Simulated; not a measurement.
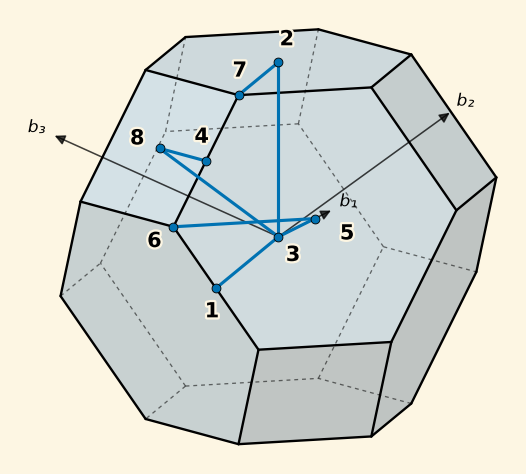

Crystal: P, the end point of a relaxation with the program, DFT PBE, scalar-relativistic, plane waves, PAW; the starting structure was generated, so it need not be a known form of this composition. The first Brillouin zone of a rhombohedral lattice (hR; extended symbol hR1) is drawn with its special points numbered. Symmetry computed with spglib at a tolerance of 0.002 Å; standard conventional cell.

a = 6.066 Å, b = 6.066 Å, c = 14.201 Å, α = 90.00°, β = 90.00°, γ = 120.00°.

Labels and path follow the convention of Hinuma et al. (2017), as computed by seekpath; the arrows show the directions of the reciprocal primitive vectors b₁, b₂, b₃, in which coordinates are given.

> Which special point is each number?

```tsv
no.	label	coordinates
1	S₀	(0.379, −0.379, 0)
2	T	(1/2, 1/2, 1/2)
3	Γ	(0, 0, 0)
4	S₂	(0.621, 0, 0.379)
5	L	(1/2, 0, 0)
6	H₀	(1/2, −0.258, 0.258)
7	H₂	(0.742, 0.258, 1/2)
8	F	(1/2, 0, 1/2)
```

The PBE cell relaxation behind this (7 atoms in its input) took 3.6 min of wall time on one thread of Arm Neoverse V1, with a peak memory of 0.77 GiB. The host was shared, so the time is rough. The program was a development build.
